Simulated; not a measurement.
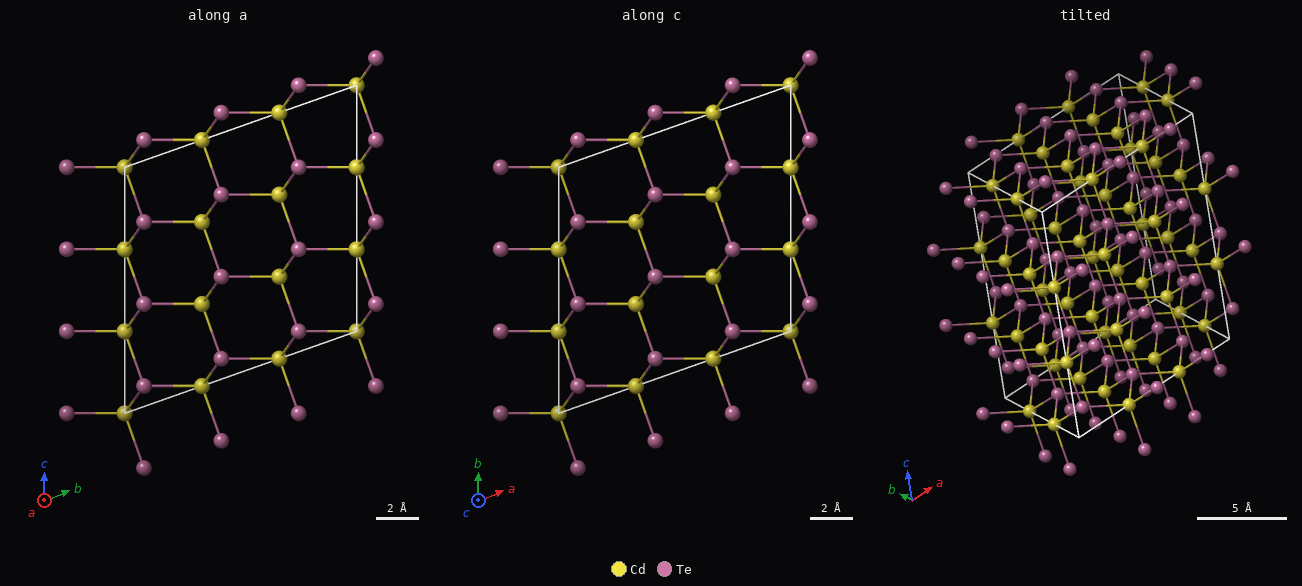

This ball-and-stick model is shown along the a axis, along the c axis and slightly off an axis. The simulation cell is outlined; an atom on or near a face, edge or corner is repeated at each equivalent position. Some neighbours outside the box are added.

Bonds shown: Cd–Te up to 3.50 Å (cut-off distances).

The composition is Cd$_{26}$Te$_{27}$.

> Give the coordination environment of Cd.

Four Te in a tetrahedral arrangement at about 2.8 Å.

> What is the topology of the bonding, in broad terms?

The bonds build a three-dimensional framework.

Its origin is a structure as deposited in the Crystallography Open Database, repeated into a supercell with a point defect put in. Earlier steps of the study, as a rule a relaxation of our own, may have changed the cell and positions, so they can lie some per cent off the listed ones. It was the input of a calculation with the program.

At this level of theory the run's own cell isn't at rest (compressed, at 4 GPa), so its distances can differ from those at equilibrium, the more so the softer the solid.

Cost: the run behind this (53 atoms in its input) took 2.4 min (wall time) on 4 threads of Arm Neoverse V1, with a peak memory of 5.8 GiB. Command: `dft run input.yaml --threads 4 --pin off --max-ram 10240MiB --backend cpu --events-out ev --progress --plain --runs-dir out`. The host was shared, and the program was a development build.
